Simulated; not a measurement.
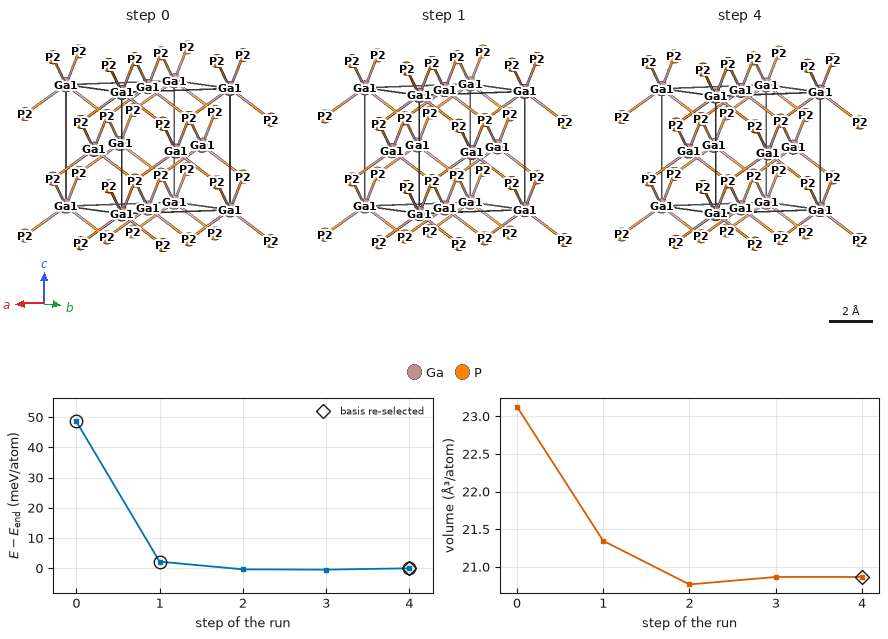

Frames of a relaxation of crystalline GaP (a generated structure, set up in F-43m), marked on the history of the run. A ball-and-stick model of the conventional cell (4 times the calculation's cell), seen from a free direction. Lengths and directions refer to the drawn axes.

Case: Sb → P on all its sites, cell and atoms relaxed.

The calculation used DFT PBE, scalar-relativistic, plane waves, PAW.

Input file:
```yaml
crystal:
  lattice:
    - [0.0, 2.8491822847, 2.8491822847]
    - [2.8491822847, 0.0, 2.8491822847]
    - [2.8491822847, 2.8491822847, 0.0]
  atoms:
    - { symbol: Ga, position: [0.0, 0.0, 0.0] }
    - { symbol: P, position: [0.75, 0.75, 0.75] }
basis:
  ecutwfc: 420
kpoints:
  mp_grid: { grid: [8, 8, 8] }
hamiltonian:
  xc: pbe
scf:
  occupations: { method: gaussian, width: 0.02 }
output:
  forces: true
  stress: true
  eigenvalues: true
relax:
  adjacent_minimum: "off"
  f_tol: 0.01
  max_steps: 60
  cell: { stress_tol: 0.1 }
```

Launched with:
```bash
dft run input.yaml --threads 1 --pin off --max-ram 2560MiB --backend cpu --events-out ev --progress --plain --runs-dir out
```

> Describe the path.

The energy falls by 48.6 meV per atom in 3 accepted moves (4 points after the start). All forces vanish by symmetry, so only the cell relaxes. Pressure: −6.24 GPa at the start and 0.00 GPa at the end. The SCF was repeated once at an unchanged geometry on a basis and grid sized afresh for the cell, which shifted the energy by 0.4 meV per atom at most. No atom moves by more than 0.005 Å relative to the cell. The volume changes by −9.8 %, with a = b = c 5.698 → 5.506 Å (−3.4 %). Some distances before and after: Ga1–P2 2.467 → 2.384 Å. The space group stays F-43m (No. 216). Energy changes below include the shifts from bases selected anew. From step 0 to 1: volume −7.7 %, energy −46.4 meV per atom. From step 1 to 4: volume −2.2 %, energy −2.2 meV per atom.

The PBE cell relaxation behind this (2 atoms in its input) took 14 s on one thread of Intel Xeon at 2.7 GHz, with a peak memory of 0.35 GiB. The host was shared with other jobs. The program was a development build.
